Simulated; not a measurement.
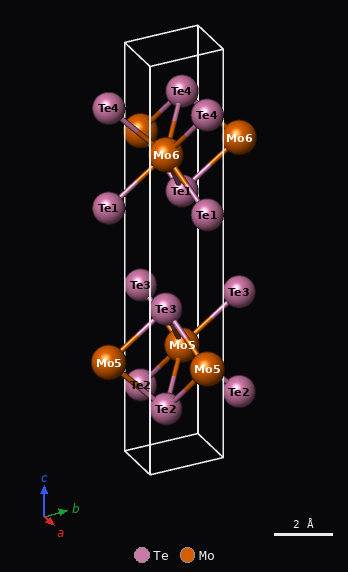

Crystalline Te$_{2}$Mo (set up in P6_3/mmc), before the relaxation. A ball-and-stick model of the cell of the calculation, seen slightly off an axis.

All numbers below come from DFT r2SCAN, scalar-relativistic, plane waves, PAW.

Input
```yaml
crystal:
  lattice:
    - [3.5656545593, 0.0, 0.0]
    - [-1.7828272797, 3.0879474295, 0.0]
    - [0.0, 0.0, 14.64777841]
  atoms:
    - { symbol: Te, position: [0.33333333, 0.66666667, 0.62782269] }
    - { symbol: Te, position: [0.66666667, 0.33333333, 0.12782269] }
    - { symbol: Te, position: [0.66666667, 0.33333333, 0.37217731] }
    - { symbol: Te, position: [0.33333333, 0.66666667, 0.87217731] }
    - { symbol: Mo, position: [0.33333333, 0.66666667, 0.25] }
    - { symbol: Mo, position: [0.66666667, 0.33333333, 0.75] }
basis:
  ecutwfc: 500
kpoints:
  mp_grid: { grid: [12, 12, 2] }
hamiltonian:
  xc: r2scan
scf:
  occupations: { method: gaussian, width: 0.02 }
output:
  forces: true
  stress: true
  eigenvalues: true
relax:
  adjacent_minimum: "off"
  f_tol: 0.005
  max_steps: 80
  cell: { stress_tol: 0.05 }
```

Run as
```bash
dft run input.yaml --threads 2 --pin off --max-ram 5120MiB --backend cpu --events-out ev --progress --plain --runs-dir out
```

**Predict the outcome.**

After 3 accepted moves (4 points after the start) the energy has fallen by 0.1 meV per atom. Largest force component: 0.018 eV/Å at the start, 0.00017 eV/Å at the end. The pressure goes from −0.06 to 0.01 GPa. At 1 point the geometry stayed and the basis and grid were re-selected for the new cell (energy shift of less than 0.05 meV per atom at most each time). The largest moves relative to the cell, 0.010 Å, are those of Te1, Te2, Te3 and Te4. Te2 goes along +c. Mo stays in place. The drawn cell changes as follows: a = b 3.566 → 3.563 Å (−0.1 %), c 14.648 → 14.732 Å (+0.6 %); the volume changes by +0.4 %. The space group stays P6_3/mmc (No. 194). The run took 36 s on 2 threads of AMD EPYC 9R45 96-Core Processor (Zen 5) (shared host), peak memory 1 GiB.

History of the run:

```json
{"step": "0", "E − E(0), meV/atom": "0.00", "largest force component, eV/Å": "0.0177", "pressure, GPa": "-0.06", "volume, Å³/atom": "26.880", "note": ""}
{"step": "1", "E − E(0), meV/atom": "0.00", "largest force component, eV/Å": "0.0478", "pressure, GPa": "0.23", "volume, Å³/atom": "26.944", "note": ""}
{"step": "2", "E − E(0), meV/atom": "-0.05", "largest force component, eV/Å": "0.0024", "pressure, GPa": "0.06", "volume, Å³/atom": "26.949", "note": ""}
{"step": "3", "E − E(0), meV/atom": "-0.05", "largest force component, eV/Å": "0.0002", "pressure, GPa": "0.01", "volume, Å³/atom": "26.998", "note": ""}
{"step": "4", "E − E(0), meV/atom": "-0.07", "largest force component, eV/Å": "0.0002", "pressure, GPa": "0.01", "volume, Å³/atom": "26.998", "note": "same geometry, new basis"}
```

Limits of the set-up: without a dispersion correction the spacing of layers or molecules that only dispersion holds together is unreliable.
